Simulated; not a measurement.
**Ti$_{3}$AlN: optical-spectrum calculation**

The run: optical-spectrum calculation of Ti$_{3}$AlN (Pm-3m, 5 atoms in the cell). Method and program: DFT PBE, scalar-relativistic, plane waves, PAW, no spin polarisation.

The structure derives from a Materials Project entry. It belongs to a series of runs on one base structure; here: independent-particle dielectric function.

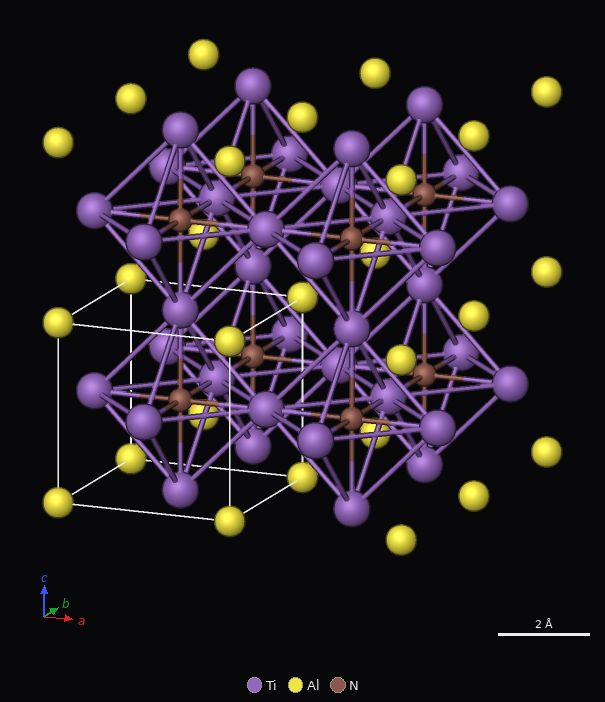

Fig. 1: The input geometry (ball-and-stick view of the cell of the calculation, repeated 2 × 2 × 2, seen slightly off an axis).

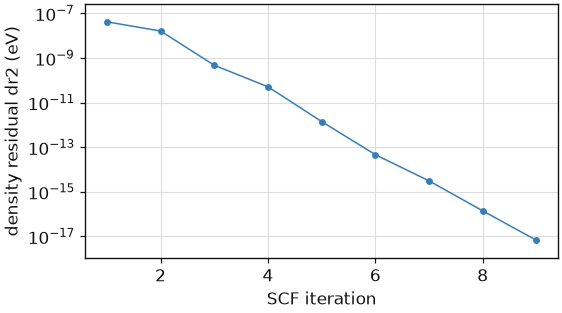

Fig. 2: Convergence of the self-consistent field: density residual dr2 against the SCF iteration. The residual falls at every step.

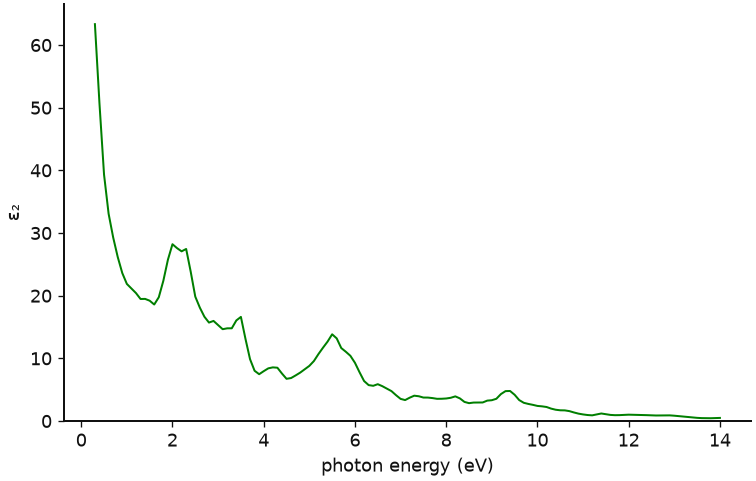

Fig. 3: Imaginary part of the dielectric function from interband transitions of independent particles (the three axes agree). Its largest value, about 63, is at 0.3 eV.

The input that produced these results follows, with the program's output.

The input:
```yaml
crystal:
  lattice:
    - [4.130889354, 0.0, 0.0]
    - [0.0, 4.130889354, 0.0]
    - [0.0, 0.0, 4.130889354]
  atoms:
    - { symbol: Ti, position: [0.5, 0.0, 0.5] }
    - { symbol: Ti, position: [0.5, 0.5, 0.0] }
    - { symbol: Ti, position: [0.0, 0.5, 0.5] }
    - { symbol: Al, position: [0.0, 0.0, 0.0] }
    - { symbol: "N", position: [0.5, 0.5, 0.5] }
basis:
  ecutwfc: 420
kpoints:
  mp_grid: { grid: [10, 10, 10] }
hamiltonian:
  xc: pbe
scf:
  occupations: { method: fermi_dirac, width: 0.15 }
  n_extra_bands: 20
output:
  eigenvalues: true
  optics: { e_range: [0, 14], sigma: 0.1, nscf_kmesh: { grid: [14, 14, 14] } }
checkpoint:
  read: start.run
  write: ck
  compress: false
  write_wavefunctions: false
  write_every: 100000
```

Command:
```bash
dft run input.yaml --threads 2 --pin off --max-ram 7168MiB --backend cpu --events-out ev --progress --plain --runs-dir out
```

Output:
```
Warning: checkpoint.read: basis.xc_grid differs: saved 2, current 1 (points along each axis for each point of the dense box; where the key is left out runs that use forces, runs that use the stress, dielectric runs by a finite field, finite-displacement phonons, runs of phonons.displacement_patterns under a GGA or a meta-GGA, phonons by method: dfpt, dielectric runs by the response, runs on support functions, runs on PAW files under a meta-GGA or a hybrid on one, runs at kind: all_electron or under a hybrid on a GGA, runs under a text's formulas of a gradient, and runs on PAW files that evaluate rPW86 or Becke's exchange or LYP's correlation can take a finer level, which can go by the root key accuracy; a number is taken as typed: the saved number, typed, holds this deck to the state's level, where the deck is accepted there); the SCF iterates at this deck's level from the saved density; a trajectory continued from that state goes on on another energy surface; basis.xc_grid: 2, typed and accepted, keeps it on the saved one
scf.n_extra_bands = 20 over 22 filled bands (N_el = 44.0): the run solves 42 bands
Engine: dft, x86_64-unknown-linux-gnu
Pseudopotentials: kind: paw
Pseudopotential: Ti, paw, valence charge 12, recommended cutoff 420 eV (normal), Ti.paw
Pseudopotential: Al, paw, valence charge 3, recommended cutoff 420 eV (normal), Al.paw
Pseudopotential: N, paw, valence charge 5, recommended cutoff 420 eV (normal), N.paw
Functional definition: PBE
  parameter kappa = 0.804
  parameter beta = 0.06672455060314922
  exchange = pbe_x(kappa = kappa, mu = beta*pi^2/3)
  correlation = pbe_c(beta = beta)
Crystal: 5 atoms, lattice volume = 70.491 Å³
Basis set: ecut = 420 eV, 1357 PW (Γ)
Bands: 42, of which v1, the nominal top of the filled ones, is band 22 counted from 1 (21 counted from 0)
Symmetry: 48 space group operations
Space group: Pm-3m (ITA 221), of the structure as read, at distance tolerance 4.1e-5 Å
k-points: 56 of 1000
Non-local potential: Ti, projectors of the file, l = 0: 3, l = 1: 2, l = 2: 3, l = 3: 1
Non-local potential: Al, projectors of the file, l = 0: 2, l = 1: 2, l = 2: 1
Non-local potential: N, projectors of the file, l = 0: 2, l = 1: 2, l = 2: 1
PAW form: soft (Blöchl's): semilocal exchange-correlation on the pseudo side does not see the compensation charge
PAW one-centre angular grid: Ti, 590 points (default); XC on 64 Gauss nodes
PAW one-centre angular grid: Al, 110 points (default); XC on 64 Gauss nodes
PAW one-centre angular grid: N, 110 points (default); XC on 64 Gauss nodes
Initial density: read from a saved state, or passed on in memory by an earlier SCF of this step, an earlier step, the calling program or the single point that the run made first
Initial wavefunctions: pseudopotential atomic-orbital guess
Functional: x = pbe(κ = 0.804, μ = 0.2195149727645171), c = pbe(β = 0.06672455060314922)
iter 1 solved again at ethr=2.29e-8 eV; its pass at ethr=3.10e-3 eV (dr2=1.01e-5 eV) is discarded
SCF iter   1: F=—  HF=-8425.421465 eV  |F-HF|=—  |Δ(HF+E_count)|=         —  Δρ=1.10e-5  dr2=4.14e-8  ethr=2.29e-8  ⟨swp⟩=2.6  Hψ=14328  notcnv=0
preconditioner: auto → Kerker (q_TF=auto, 2.522 Å⁻¹)  [metal: Δε(μ)=0.020 eV  Ē_g=9.470 eV  σ=0.150 eV  W_gap=0.03  n_scr=18 (ndim 8)  ℏωp=19.8 eV  f_vac=0.000  D(μ)=4.68/eV (n_scr^D=56)]
SCF iter   2: F=—  HF=-8425.421466 eV  |F-HF|=—  |Δ(HF+E_count)|=   1.01e-6  Δρ=6.29e-6  dr2=1.60e-8  ethr=9.41e-11  ⟨swp⟩=1.7  Hψ=2432  notcnv=0
SCF iter   3: F=—  HF=-8425.421466 eV  |F-HF|=—  |Δ(HF+E_count)|=   3.63e-9  Δρ=5.67e-7  dr2=4.67e-10  ethr=3.63e-11  ⟨swp⟩=2.1  Hψ=2670  notcnv=0
SCF iter   4: F=—  HF=-8425.421466 eV  |F-HF|=—  |Δ(HF+E_count)|=  1.31e-10  Δρ=1.89e-7  dr2=5.05e-11  ethr=1.06e-12  ⟨swp⟩=1.2  Hψ=2374  notcnv=0
iter 5 did not close the SCF: its close was put off for the readings that it lacked (scf_convergence_deferred on its scf_iter line)
SCF iter   5: F=-8425.421466 eV  HF=-8425.421466 eV  |F-HF|=3.64e-12  |Δ(HF+E_count)|=  1.09e-11  Δρ=3.36e-8  dr2=1.40e-12  ethr=1.00e-12  ⟨swp⟩=1.0  Hψ=2352  notcnv=0
iter 6 did not close the SCF: its close was put off for the readings that it lacked (scf_convergence_deferred on its scf_iter line)
SCF iter   6: F=-8425.421466 eV  HF=-8425.421466 eV  |F-HF|=5.46e-12  |Δ(HF+E_count)|=  1.82e-12  Δρ=9.36e-9  dr2=4.59e-14  ethr=1.00e-12  ⟨swp⟩=1.0  Hψ=2352  notcnv=0
iter 7 did not close the SCF: its close was put off for the readings that it lacked (scf_convergence_deferred on its scf_iter line)
SCF iter   7: F=-8425.421466 eV  HF=-8425.421466 eV  |F-HF|=1.82e-12  |Δ(HF+E_count)|=  1.82e-12  Δρ=2.28e-9  dr2=3.07e-15  ethr=1.00e-12  ⟨swp⟩=1.0  Hψ=2352  notcnv=0
iter 8 did not close the SCF: its close was put off for the readings that it lacked (scf_convergence_deferred on its scf_iter line)
SCF iter   8: F=-8425.421466 eV  HF=-8425.421466 eV  |F-HF|=0.00e0  |Δ(HF+E_count)|=    0.00e0  Δρ=4.83e-10  dr2=1.39e-16  ethr=1.00e-12  ⟨swp⟩=1.0  Hψ=2352  notcnv=0
SCF iter   9: F=-8425.421466 eV  HF=-8425.421466 eV  |F-HF|=3.64e-12  |Δ(HF+E_count)|=  3.64e-12  Δρ=9.53e-11  dr2=6.65e-18  ethr=1.00e-12  ⟨swp⟩=1.1  Hψ=4982  notcnv=0
SCF 1 converged in 9 iterations: F = -8425.421466 eV  dr2 = 6.65e-18
  greatest PAW one-centre occupation: 0.999 electrons in one spin orbital (limit 2), on the Ti atom at site 2 (counted from 0), in its partial waves of l = 0
NSCF: frozen V_eff on 120 k-points
Optics k sum: 0 of 120 k-points
Optics k sum: 6 of 120 k-points
Optics k sum: 12 of 120 k-points
Optics k sum: 18 of 120 k-points
Optics k sum: 24 of 120 k-points
Optics k sum: 30 of 120 k-points
Optics k sum: 36 of 120 k-points
Optics k sum: 42 of 120 k-points
Optics k sum: 48 of 120 k-points
Optics k sum: 54 of 120 k-points
Optics k sum: 60 of 120 k-points
Optics k sum: 66 of 120 k-points
Optics k sum: 72 of 120 k-points
Optics k sum: 78 of 120 k-points
Optics k sum: 84 of 120 k-points
Optics k sum: 90 of 120 k-points
Optics k sum: 96 of 120 k-points
Optics k sum: 102 of 120 k-points
Optics k sum: 108 of 120 k-points
Optics k sum: 114 of 120 k-points
Optics k sum: 120 of 120 k-points
Optics k sum: 0 of 120 k-points
Optics k sum: 6 of 120 k-points
Optics k sum: 12 of 120 k-points
Optics k sum: 18 of 120 k-points
Optics k sum: 24 of 120 k-points
Optics k sum: 30 of 120 k-points
Optics k sum: 36 of 120 k-points
Optics k sum: 42 of 120 k-points
Optics k sum: 48 of 120 k-points
Optics k sum: 54 of 120 k-points
Optics k sum: 60 of 120 k-points
Optics k sum: 66 of 120 k-points
Optics k sum: 72 of 120 k-points
Optics k sum: 78 of 120 k-points
Optics k sum: 84 of 120 k-points
Optics k sum: 90 of 120 k-points
Optics k sum: 96 of 120 k-points
Optics k sum: 102 of 120 k-points
Optics k sum: 108 of 120 k-points
Optics k sum: 114 of 120 k-points
Optics k sum: 120 of 120 k-points
SCF converged after 9 iterations
Free energy (F): -8425.421466 eV
Harris-Foulkes:  -8425.421466 eV  (|F-HF|=3.64e-12)
Internal energy: -8425.073253 eV  (E = F + TS)
E sigma→0 (E₀):  -8425.247360 eV
Entropy (-TS):   -0.348213 eV (-69.643 meV/atom)
Fermi energy:    13.012530 eV
--- Per-component energies (eV) ---
  E_band       = -458.161984
  E_kinetic    = 976.100859
  E_local      = -3186.587897  (includes V_loc(G=0)·N_el)
  E_nonlocal   = 79.385275
  E_hartree    = 1341.693040
  E_xc         = -394.664623
  E_vxc        = -474.596009  (∫ρ·V_xc dr)
  E_paw        = -3737.903290  (= ΣΔE_a)
  E_vpaw       = -535.850736  (= ΣTr[D̂ρ^β])
  E_aug_tail   = 0.000445  (compensation charges beyond the density's cutoff)
  E_ewald      = -3503.097062
  E_smearing   = -0.348213  (= −TS)
  E_closure    = -0.000000  (closes the sum)
  Σ components = -8425.421466   (vs F -8425.421466, Δ=0.00e0)
--- Band table (eV; the first three rows and the last of 56) ---
  k-point 0: bands = ["-44.0076", "-43.8809", "-43.8809", "-20.4926", "-20.4926", "-20.4926", "-20.1798", "-20.1798", "-20.1798", "-20.0286", "-20.0286", "-20.0286", "-3.1473", "5.5687", "9.2483", "9.2483", "9.2483", "11.0045", "11.0045", "11.2915", "11.2915", "11.2915", "14.2897", "14.2897", "14.2897", "14.6285", "14.6285", "14.6285", "15.0944", "15.0944", "16.1070", "16.4179", "16.4179", "16.4179", "17.6760", "20.5643", "20.5643", "20.5661", "24.3956", "24.3956", "24.3956", "25.3856"]
  k-point 1: bands = ["-44.0048", "-43.8836", "-43.8808", "-20.4861", "-20.4861", "-20.4835", "-20.1818", "-20.1818", "-20.1806", "-20.0424", "-20.0332", "-20.0332", "-3.0949", "5.6380", "9.0071", "9.1892", "9.1892", "10.9398", "11.0922", "11.3172", "11.3172", "11.3280", "14.0728", "14.0728", "14.1444", "14.2299", "15.0071", "15.0071", "15.0984", "15.5856", "16.0247", "16.3955", "16.3955", "16.4182", "17.7374", "20.5166", "20.5922", "20.9163", "23.7348", "23.7348", "24.0890", "25.1524"]
  k-point 2: bands = ["-43.9969", "-43.8914", "-43.8808", "-20.4679", "-20.4679", "-20.4565", "-20.1883", "-20.1883", "-20.1828", "-20.0817", "-20.0453", "-20.0453", "-2.9537", "5.8240", "8.4790", "9.0498", "9.0498", "10.6291", "11.3428", "11.3518", "11.3518", "11.4308", "13.6859", "13.9605", "13.9605", "14.0667", "15.1045", "15.4895", "15.4895", "15.7863", "16.1492", "16.4188", "16.4498", "16.4498", "17.8040", "20.3798", "20.7249", "21.8842", "22.5473", "22.5473", "23.4851", "25.0766"]
  k-point 55: bands = ["-43.9221", "-43.9221", "-43.9221", "-20.8138", "-20.4174", "-20.4174", "-20.4174", "-20.0355", "-20.0355", "-20.0355", "-20.0203", "-20.0203", "-1.3316", "6.3937", "6.3937", "6.3937", "7.6189", "11.3377", "11.3377", "11.3377", "12.6708", "12.6708", "12.6708", "13.3289", "13.3289", "13.3289", "14.7964", "14.7964", "16.1185", "16.1185", "16.1185", "16.8730", "17.5686", "17.5686", "17.5686", "21.2652", "21.7461", "21.7461", "21.7461", "26.0374", "26.0374", "26.0374"]
```

Summary:

| quantity | value |
| --- | --- |
| outcome | converged |
| space group (tolerance 0.01 Å) | Pm-3m (221) |
| electrons treated | 44 |
| free energy | −8425.4215 eV |
| Fermi energy | 13.013 eV |
| gap on the k-point mesh | none (metallic) |
| hardware | 2 threads of Intel Xeon (Sapphire Rapids), 32 GiB of memory available, shared host |
| wall time | 57 s (CPU time 1.9 min) |
| peak memory | 1.8 GiB |

Results are sensitive to the k-point mesh. The program warns: the optical spectrum is taken on partly filled bands.
